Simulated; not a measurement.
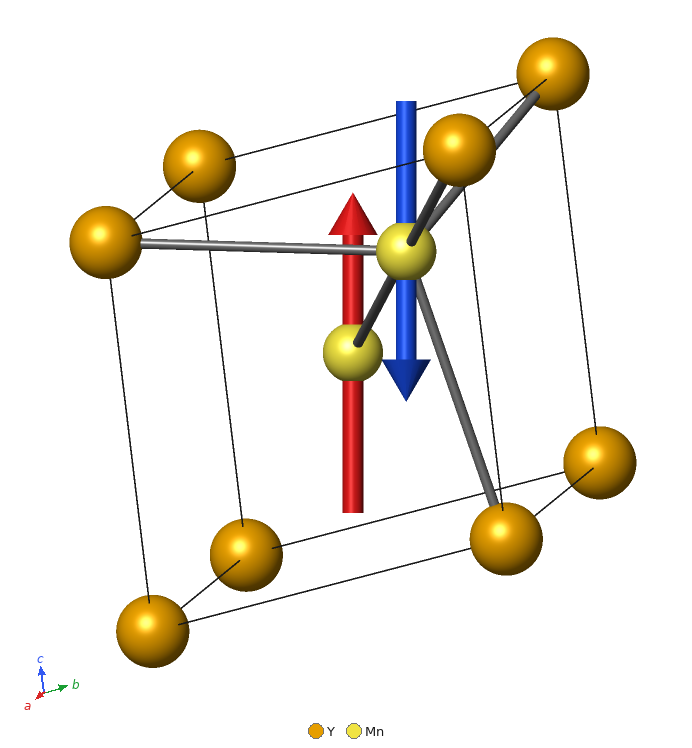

Ball-and-stick drawing of the structure, looking slightly off an axis. Lines trace the edges of the simulation cell. Arrows are the site magnetic moments above 0.25 μB; longer means larger, and red and blue are up and down (without spin-orbit coupling the axis itself is arbitrary).

This is the state reached for YMn2. The numbers come from DFT PBE, scalar-relativistic, plane waves, PAW, using a cutoff energy of 420 eV, a 10×10×10 k-point grid, Gaussian smearing of 0.15 eV, collinear spins.

Read the magnetic state from the picture.

Answer. Ferrimagnetic (within this cell). Site moments: 1 Mn +3.7 μB and 1 Mn −3.1 μB. The net spin moment of the whole cell is 0.5 μB.

The model was built from a structure listed in the Materials Project. Earlier steps of the study, as a rule a relaxation of our own, may have changed the cell and positions, so they can lie some per cent off the listed ones. It was the input of a calculation with the program.

Timing: the PBE single point behind this (3 atoms in its input) needed 3.8 min of wall time on one thread of Arm Neoverse N1, with a peak memory of 0.75 GiB. The host was shared, and the program was a development build.
